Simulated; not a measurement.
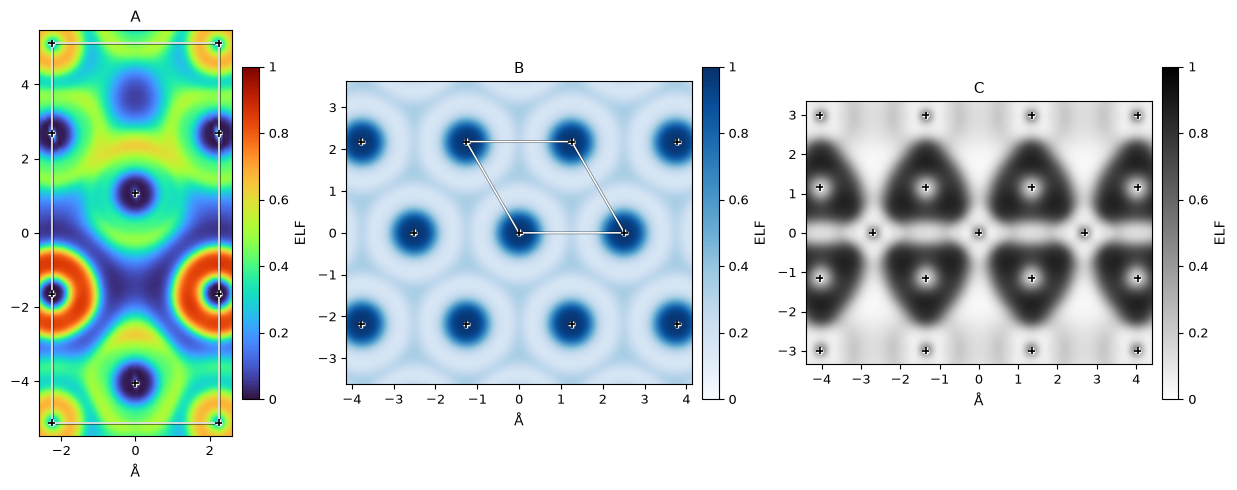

The electron localisation function of 3 systems, each on a plane through atoms (crosses mark nuclei in the plane).

Level of theory: Kohn-Sham DFT of a periodic cell, PBEsol, built-in PAW.

System 1: SiO$_{2}$, the (110) plane of the conventional cell. Space group P4₂/mnm; a structure from a database of computed crystals, not necessarily the ambient phase; computed pressure about −7 GPa in this cell.

```yaml
crystal:
  lattice:
    - [4.23317, 0.00000, 0.00000]
    - [0.00000, 4.23317, 0.00000]
    - [0.00000, 0.00000, 2.69349]
  atoms:
    - { symbol: Si, position: [0.00000, 0.00000, 0.00000] }
    - { symbol: Si, position: [0.50000, 0.50000, 0.50000] }
    - { symbol: O, position: [0.80684, 0.19316, 0.50000] }
    - { symbol: O, position: [0.30684, 0.30684, 0.00000] }
    - { symbol: O, position: [0.19316, 0.80684, 0.50000] }
    - { symbol: O, position: [0.69316, 0.69316, 0.00000] }
```

System 2: LaGe$_{3}$Ir, the (100) plane of the conventional cell. Space group I4mm; a structure from a database of computed crystals, not necessarily the ambient phase; computed pressure about −6 GPa in this cell.

```xyz
10
Lattice="4.5058 0.0000 0.0000 0.0000 4.5058 0.0000 0.0000 0.0000 10.2365" Properties=species:S:1:pos:R:3 pbc="T T T"
Ir    0.0000    0.0000    2.4442
Ir    2.2529    2.2529    7.5624
La    0.0000    0.0000    5.9221
La    2.2529    2.2529    0.8039
Ge    0.0000    0.0000    0.0050
Ge    2.2529    2.2529    5.1233
Ge    0.0000    2.2529    3.5073
Ge    2.2529    0.0000    8.6256
Ge    2.2529    0.0000    3.5073
Ge    0.0000    2.2529    8.6256
```

System 3: Co, the (001) plane of the conventional cell. Space group P6₃/mmc; a structure from a database of computed crystals, not necessarily the ambient phase; computed pressure about −17 GPa in this cell; spin-polarised.

Question: Which map belongs to which system?

Answer: Panel A is system 2, LaGe$_{3}$Ir: the plane holds Ir, La and Ge. Ge–Ir (2.44 Å): the ELF is about 0.40 at the midpoint. Panel B is system 3, Co: the plane holds Co. Co–Co (2.52 Å): the ELF is about 0.25 at the midpoint (no shared electron pair shows on this line). Panel C is system 1, SiO$_{2}$: the plane holds Si and O. Si–O (1.78 Å): the ELF peaks at about 0.85 between the atoms.

Wall time of the runs: PBEsol band structure (6 atoms), 5.4 s on 2 threads; PBEsol single point (2 runs, 4 to 5 atoms), 18 to 31 s each on 1 to 2 threads. They ran on various Arm Neoverse and Intel Xeon processors. Launch command of the longest: `dft run input.yaml --threads 2 --pin off --max-ram 5632MiB --backend cpu --events-out ev --progress --plain --runs-dir out`. Each time covers all that its run computed. The hosts were shared, so the times are rough. The program was a development build.
